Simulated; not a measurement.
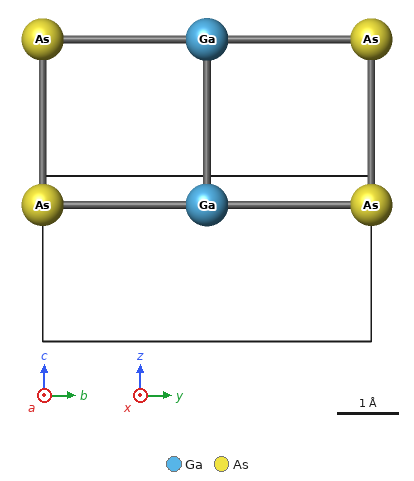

A scan of solid GaAs (Pmm2): the ratio of the cell's length along z to its lengths across, counted as 1 for the reference, is changed at fixed volume (a c/a path), with the atoms kept at their fractional coordinates. x, y and z are the Cartesian axes of the input. The picture shows the reference cell. A ball-and-stick model of the cell of the calculation, repeated 3 × 1 × 2 with one cell outlined, seen along the a axis.

Computed with DFT PBE, scalar-relativistic, plane waves, PAW. Set-up: plane-wave cutoff 420 eV; k-point mesh 24 × 12 × 24; occupations gaussian; smearing width 0.15 eV; no spin polarisation. Energies (free energies at the smearing named) are counted from the relaxed crystal.

```
CELL_PARAMETERS angstrom
2.69904 0.00000 0.00000
0.00000 5.44935 0.00000
0.00000 0.00000 2.74438
ATOMIC_POSITIONS crystal
Ga 0.00000 0.50000 0.82477
As 0.00000 0.00000 0.82523
```

Q: Give the energy at each point (the relative ratio: 0.80, 0.85, 0.92, 0.96, 1.00, 1.05, 1.10, 1.20, 1.30).

A:
| axial ratio over its reference value | E − E(ref) (meV/atom) |
| --- | --- |
| 0.80 | 259.2 |
| 0.85 | 124.7 |
| 0.92 | 20.8 |
| 0.96 | 1.0 |
| 1.00 | 0.0 |
| 1.05 | 15.6 |
| 1.10 | 50.9 |
| 1.20 | 156.5 |
| 1.30 | 288.9 |

The lowest computed point lies at the relative ratio 1.00 (0.0 meV/atom). The end points stand at 259.2 meV/atom (0.80) and 288.9 meV/atom (1.30). The distortion keeps the space group Pmm2. At the relative ratio 1.30 the cell of the drawing goes a 2.699 → 2.473 Å, b 5.449 → 4.993 Å, c 2.744 → 3.269 Å.

As a plot:

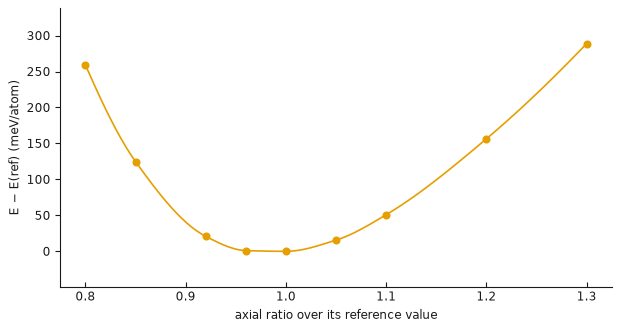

Run times: 8 of the runs behind this (PBE single point; inputs of 2 atoms) took 19 to 33 s of wall time each (median 22 s), on one thread of AMD EPYC 9R45 (Zen 5). Launch command: `dft run input.yaml --threads 1 --pin off --max-ram 2560MiB --backend cpu --events-out ev --progress --plain --runs-dir out`. The hosts were shared, and the program was a development build.
